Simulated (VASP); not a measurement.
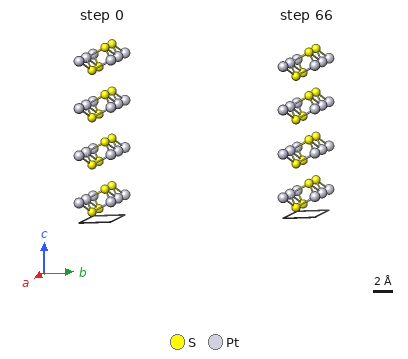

The structure of a slab of composition PtS2 before (left) and after (right) a relaxation, at one scale.

Style: ball-and-stick. Shown: the 2 × 1 repeat of the cell, outlined in the plane, without the vacuum, slightly off an axis.

The run lets cell and atoms move.

The calculation used Kohn-Sham DFT of a periodic cell, LDA, VASP PAW LDA potentials, recommended (VASP 6.6.1).

Input
```
SYSTEM = PtS2
PREC = Accurate ; ENCUT = 600
EDIFF = 1E-6 ; ISMEAR = 0
SIGMA = 0.03 ; LREAL = .False.
LASPH = .True. ; NELM = 80
ALGO = Normal ; ISIF = 3
LWAVE = .False. ; LCHARG = .False.
GGA = CA ; IBRION = 2
NSW = 90 ; EDIFFG = -0.01
LATTICE_CONSTRAINTS = .TRUE. .TRUE. .FALSE. ; KPAR = 4
```

Launched with:
```bash
cat potpaw_LDA.64/S/POTCAR potpaw_LDA.64/Pt/POTCAR > POTCAR
mpirun -np 4 vasp_std > vasp.out
```

**What changed between the two?**

The run was cut off at its time limit before the relaxation converged, so the last structure is only a point on the way. The largest moves relative to the structure's centre, 0.62 Å, are those of S atoms. Largest moves by element: S 0.62 Å, Pt 0.57 Å. In the plane the drawn cell goes a 7.086 → 7.084 Å (0.0 %), b 3.543 → 3.542 Å (0.0 %). Among the contacts that change: Pt–S 2.344 → 2.377 Å. Over 66 geometry steps the energy falls by 0.293 eV per cell of the calculation. Largest force component: 0.81 eV/Å at the start, 0.36 eV/Å at the end. At step 1 the optimiser overshot: the energy rose above the start, and later steps came back.

The LDA cell relaxation behind this (12 atoms in its input) was stopped at its time limit after 50 min of wall time on 4 MPI ranks of Intel Xeon 6975P-C (Granite Rapids). The host was shared with other jobs, which can slow a run.
